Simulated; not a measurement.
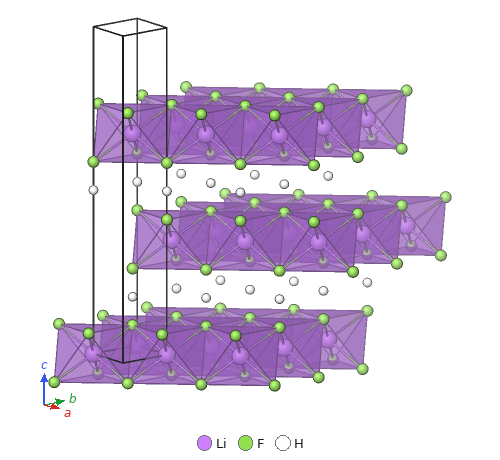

Polyhedra are drawn about Li (bonds: F–Li below 2.2 Å); other atoms are plain spheres.

LiHF2 (space group R-3m, No. 166). Coordinates: the input geometry of an electronic-structure calculation (not necessarily at equilibrium).

Question: What figure surrounds each Li atom, and what does it share with the other drawn polyhedra?

Answer: Li: LiF6 octahedron, sharing edges with six neighbours.

Question: How do these polyhedra hang together as a whole?

Answer: They form layers of edge-sharing octahedra parallel to (001). Their corner atoms also have H as close neighbours (those links are not drawn).

Question: How far apart are the centres of linked polyhedra?

Answer: Centre to centre across a shared edge: 2.93 Å.

The run behind this (4 atoms in its input) took 55 s (wall time) on one thread (processor not recorded). The program was a development build.
